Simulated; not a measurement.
**Run report: CoO, single-point calculation (part 3 of 3)**

The same run, continued: CoO (slab, 8 atoms in the cell); DFT, PBE, plane waves, PAW, Ueff = 1 eV on Co d; cutoff 420 eV, 10×10×1 k-mesh, Gaussian smearing of 0.1 eV, collinear spins. The structure derives from an entry of the Crystallography Open Database. The run did not end well.

Geometry of the input (Å; fractional positions):
```
3.0160  0.0000  0.0000
0.0000  3.0160  0.0000
0.0000  0.0000  23.3217
Co 0.5000  0.5000  0.3645
O  0.0000  0.0000  0.3645
Co 0.0000  0.0000  0.4548
O  0.5000  0.5000  0.4548
Co 0.5000  0.5000  0.5533
O  0.0000  0.0000  0.5447
Co 0.0000  0.0000  0.6319
O  0.5000  0.5000  0.6409
```

### What the program printed, continued
```
SCF iter  29: F=—  HF=-22766.024506 eV  |F-HF|=—  |Δ(HF+E_count)|=   6.61e-5  Δρ=2.25e-4 (↑4.38e-5 ↓2.25e-4)  dr2=1.83e-4  dr2_m=2.35e-5  M=11.869 μB ∫|m|=11.937 μB  β_m=1.20  ethr=3.96e-7  p=-0.016 e·Å  D=-1.36e-2 V/Å  ΔV_dip=0.32 eV  dr2_dipole=1.24e-5  V_vac-E_F(+/−)=4.39/4.07 eV  ⟨swp⟩=1.4  Hψ=2472  notcnv=0  defer=252  κ⁻¹=1.1e-4(r=8)
SCF iter  30: F=—  HF=-22766.024507 eV  |F-HF|=—  |Δ(HF+E_count)|=   8.65e-7  Δρ=1.40e-4 (↑2.66e-5 ↓1.40e-4)  dr2=1.63e-4  dr2_m=7.63e-6  M=11.868 μB ∫|m|=11.937 μB  β_m=1.20  ethr=1.99e-7  p=-0.016 e·Å  D=-1.37e-2 V/Å  ΔV_dip=0.32 eV  dr2_dipole=5.21e-5  V_vac-E_F(+/−)=4.39/4.07 eV  ⟨swp⟩=1.7  Hψ=2728  notcnv=0  defer=252  κ⁻¹=7.9e-5(r=8)
SCF iter  31: F=—  HF=-22766.024507 eV  |F-HF|=—  |Δ(HF+E_count)|=   3.73e-8  Δρ=6.52e-5 (↑1.92e-5 ↓6.52e-5)  dr2=1.98e-5  dr2_m=2.38e-6  M=11.868 μB ∫|m|=11.936 μB  β_m=1.20  ethr=1.77e-7  p=-0.016 e·Å  D=-1.36e-2 V/Å  ΔV_dip=0.32 eV  dr2_dipole=5.26e-6  V_vac-E_F(+/−)=4.39/4.07 eV  ⟨swp⟩=1.4  Hψ=2516  notcnv=0  defer=252  κ⁻¹=7.0e-5(r=8)
SCF iter  32: F=—  HF=-22766.024510 eV  |F-HF|=—  |Δ(HF+E_count)|=   2.45e-6  Δρ=2.41e-5 (↑7.00e-6 ↓2.41e-5)  dr2=2.40e-6  dr2_m=2.77e-7  M=11.868 μB ∫|m|=11.936 μB  β_m=1.20  ethr=2.15e-8  p=-0.016 e·Å  D=-1.36e-2 V/Å  ΔV_dip=0.32 eV  dr2_dipole=5.28e-7  V_vac-E_F(+/−)=4.39/4.07 eV  ⟨swp⟩=1.7  Hψ=3114  notcnv=0  defer=253  κ⁻¹=1.5e-5(r=8)
SCF iter  33: F=—  HF=-22766.024510 eV  |F-HF|=—  |Δ(HF+E_count)|=   4.76e-7  Δρ=1.46e-5 (↑6.47e-6 ↓1.46e-5)  dr2=7.34e-7  dr2_m=8.10e-8  M=11.867 μB ∫|m|=11.936 μB  β_m=1.20  ethr=2.61e-9  p=-0.016 e·Å  D=-1.36e-2 V/Å  ΔV_dip=0.32 eV  dr2_dipole=1.03e-7  V_vac-E_F(+/−)=4.39/4.07 eV  ⟨swp⟩=1.9  Hψ=3012  notcnv=0  defer=253  κ⁻¹=6.7e-6(r=8)
SCF iter  34: F=—  HF=-22766.024511 eV  |F-HF|=—  |Δ(HF+E_count)|=   7.35e-7  Δρ=1.57e-5 (↑3.83e-6 ↓1.57e-5)  dr2=9.39e-7  dr2_m=1.05e-7  M=11.867 μB ∫|m|=11.936 μB  β_m=1.20  ethr=7.98e-10  p=-0.016 e·Å  D=-1.36e-2 V/Å  ΔV_dip=0.32 eV  dr2_dipole=1.29e-7  V_vac-E_F(+/−)=4.39/4.07 eV  ⟨swp⟩=2.0  Hψ=3450  notcnv=0  defer=253  κ⁻¹=1.0e-5(r=8)
SCF iter  35: F=—  HF=-22766.024511 eV  |F-HF|=—  |Δ(HF+E_count)|=   1.54e-7  Δρ=7.40e-6 (↑2.54e-6 ↓7.40e-6)  dr2=3.16e-7  dr2_m=2.23e-8  M=11.867 μB ∫|m|=11.936 μB  β_m=1.20  ethr=7.98e-10  p=-0.016 e·Å  D=-1.36e-2 V/Å  ΔV_dip=0.32 eV  dr2_dipole=8.07e-8  V_vac-E_F(+/−)=4.39/4.07 eV  ⟨swp⟩=1.1  Hψ=2404  notcnv=0  defer=253  κ⁻¹=7.9e-6(r=8)
SCF iter  36: F=—  HF=-22766.024511 eV  |F-HF|=—  |Δ(HF+E_count)|=   9.02e-8  Δρ=6.18e-6 (↑1.40e-6 ↓6.18e-6)  dr2=1.16e-7  dr2_m=1.76e-8  M=11.867 μB ∫|m|=11.936 μB  β_m=1.20  ethr=3.44e-10  p=-0.016 e·Å  D=-1.36e-2 V/Å  ΔV_dip=0.32 eV  dr2_dipole=7.31e-9  V_vac-E_F(+/−)=4.39/4.07 eV  ⟨swp⟩=2.0  Hψ=3389  notcnv=0  defer=253  κ⁻¹=4.5e-6(r=8)
SCF iter  37: F=-22766.024511 eV  HF=-22766.024511 eV  |F-HF|=1.08e-8  |Δ(HF+E_count)|=   1.48e-9  Δρ=2.34e-6 (↑7.48e-7 ↓2.34e-6)  dr2=1.49e-8  dr2_m=2.43e-9  M=11.867 μB ∫|m|=11.936 μB  ethr=1.09e-10  p=-0.016 e·Å  D=-1.36e-2 V/Å  ΔV_dip=0.32 eV  dr2_dipole=6.50e-10  V_vac-E_F(+/−)=4.39/4.07 eV  ⟨swp⟩=13.9  Hψ=11282  notcnv=0
SCF 1 converged in 37 iterations: F = -22766.024511 eV  dr2 = 1.49e-8
  greatest PAW one-centre occupation: 1.004 electrons in one spin orbital (limit 2), on the Co atom at site 4 (counted from 0), in its partial waves of l = 1
```

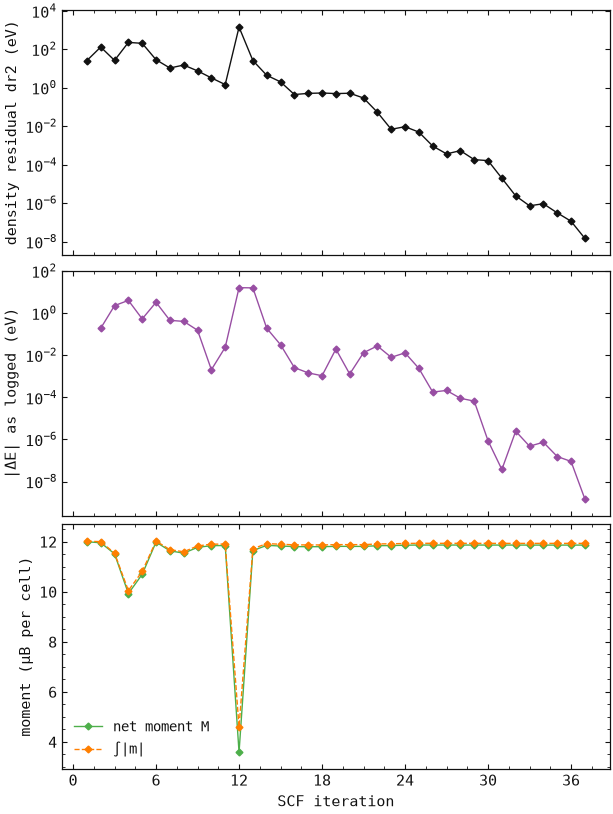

**Figure 1.** Convergence of the self-consistent field: density residual dr2, size of the energy change and magnetic moment against the SCF iteration. The run ended after 37 iterations. The net moment goes from 12.0 to 11.9 μB per cell, with excursions between 3.6 and 12.0 on the way.

```
Symmetry: 1 space group operations
k-points: 52 of 100 (time reversal used)
Initial density: read from a saved state, or passed on in memory by an earlier SCF of this step, an earlier step, the calling program or the single point that the run made first
Starting moments: Σ|m| = 12.32 μB on 8 of 8 sites; this step starts from the density that it was given
```

### Outcome

```tsv
quantity	value
outcome	stopped at the time limit
hardware	2 threads of Intel Xeon @ 2.50GHz (Skylake/Cascade Lake), 189 GiB of memory available, shared host
wall time	6.4 min (CPU time 12 min)
peak memory	1.5 GiB
```

### What went wrong

Settings noted for this run: basis.ecutrho_ratio set to 8; hamiltonian.hubbard set to {"sites": [{"species": "Co", "l": "d", "u_eff": 1.0}], "double_counting": "fll"}. The run was cut off by its time limit, so the output is incomplete.
